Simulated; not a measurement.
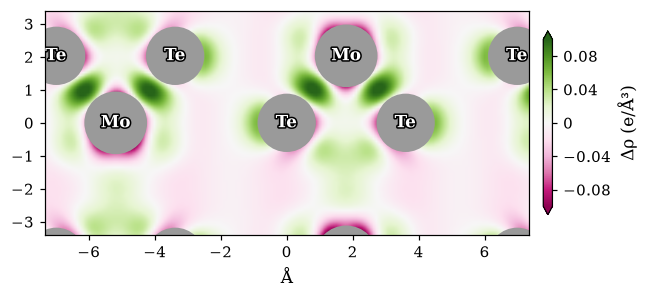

Figure. Te$_{2}$Mo. Bonding charge density, ρ(crystal) − Σ ρ(neutral atoms): a map on the (110) plane of the conventional cell, with grey discs over the atomic cores. Cores are masked to 0.9 Å (Te) and 1.0 Å (Mo).

Space group P6_3/mmc; the calculation finds a residual pressure of about 2 GPa at this fixed cell.

These are results of DFT r2SCAN, scalar-relativistic, plane waves, PAW, not measurements.

The plotted fields are those of the smooth pseudo-waves, so they aren't physical inside the PAW spheres.

Q: Describe the bonding charge.

A: Mo–Te (2.72 Å): Δρ is +0.11 e/Å³ at the midpoint, where it peaks: charge gathers in the bond, as in covalent bonding.
Mo–Mo (3.52 Å): Δρ is +0.03 e/Å³ at the midpoint (this contact isn't in the plane drawn).
Over the whole cell, outside the masked cores, the largest gain, 0.11 e/Å³, lies 1.3 Å from a tellurium nucleus and 1.5 Å from a molybdenum one, and the largest loss lies at the edge of the masked core of Mo.
The rearranged charge, half the integral of |Δρ|, is about 0.26 e an atom.
Bader charges: Te −0.33 and Mo +0.67 e.

Cost of the run: 55 s on 2 threads of Arm Neoverse N1, on a shared host, peak memory 0.83 GiB.
